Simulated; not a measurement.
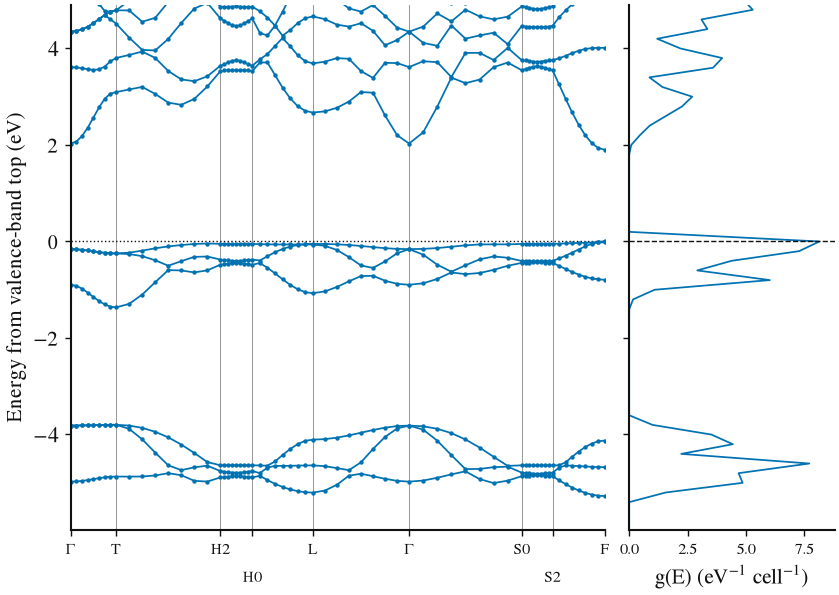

Band structure and density of states. Energies are counted from the top of the valence band. The path runs straight from each named point to the next.

Q: Which system does the plot belong to?
A. VRu, space group Pm-3m, 2 atoms in the cell; LDA
B. Sr₂NCl, space group R-3m, 4 atoms in the cell; PBE
C. MgPd, space group Pm-3m (No. 221), 2 atoms in the cell; PBE

A: B. The material is gapped. The gap along this path is 1.90 eV and direct: both edges lie at F. The top valence level at F is a single band, not degenerate (spin aside). The next level lies only 0.02 eV lower. The top valence band spans 0.3 eV and the lowest conduction band 1.8 eV; the flat valence band points to heavy, poorly mobile holes. A rhombohedral lattice: the path Γ–T–H2–H0–L–Γ–S0–S2–F runs through the special points of its Brillouin zone.

Computed with an electronic-structure code: DFT, PBE, all-electron LAPW, scalar-relativistic, no spin polarisation, 7×7×7 k mesh, Fermi-Dirac smearing of 0.02 eV.

Timing: 3 timed runs behind this (inputs of 2 to 4 atoms) took 14 to 61 s of wall time each, on one thread (processor not recorded). The program was a development build.
